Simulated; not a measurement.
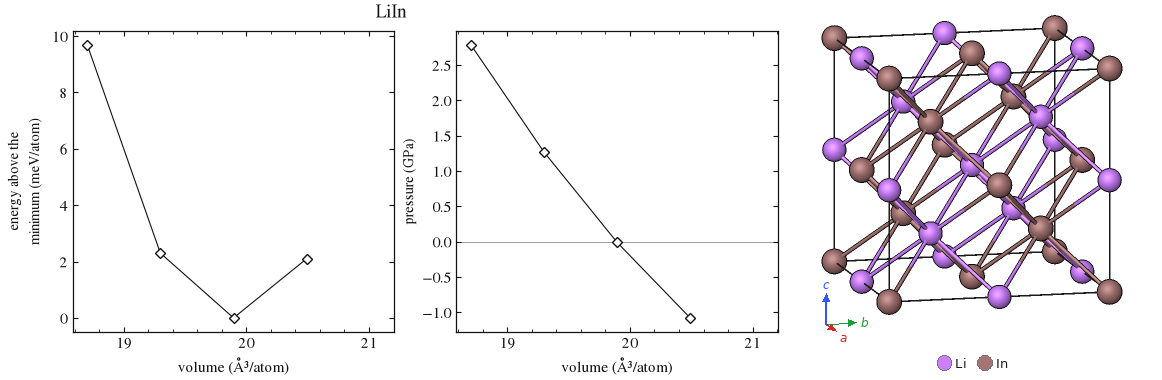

The picture above shows the energy above the minimum and pressure against volume for LiIn, space group Fd-3m (No. 227). The conventional cell is drawn beside the plot.

Cell as given: a = 4.828 Å, b = 4.828 Å, c = 4.828 Å, α = 60.00°, β = 60.00°, γ = 60.00°; 4 atoms.

How it was computed, with an electronic-structure code: third-order Birch-Murnaghan fit to density functional energies at scaled volumes of the given relaxed cell, shape and atoms relaxed at each volume (as far as symmetry leaves them free); energies count from the fitted minimum; plane waves with PAW datasets, Γ-centred k mesh. Level: r2SCAN, no spin polarisation.

- wave cutoff: 500 eV
- k mesh: 12×12×12
- occupations: Gaussian
- smearing width: 0.1 eV

The point at volume 21.088 Å³/atom is left out of the plot. What does the calculation give there?

| volume (Å³/atom) | energy above the minimum (meV/atom) | pressure (GPa) |
| --- | --- | --- |
| 21.088 | 7.8 | −1.98 |

Wall times with 4 atoms in the input, where recorded: r2SCAN single point (4 runs), 16 to 23 s each; r2SCAN cell relaxation, 63 s. They ran on one thread of Arm Neoverse V1. Each time covers all that its run computed. The hosts were shared, so the times are rough. The program was a development build.
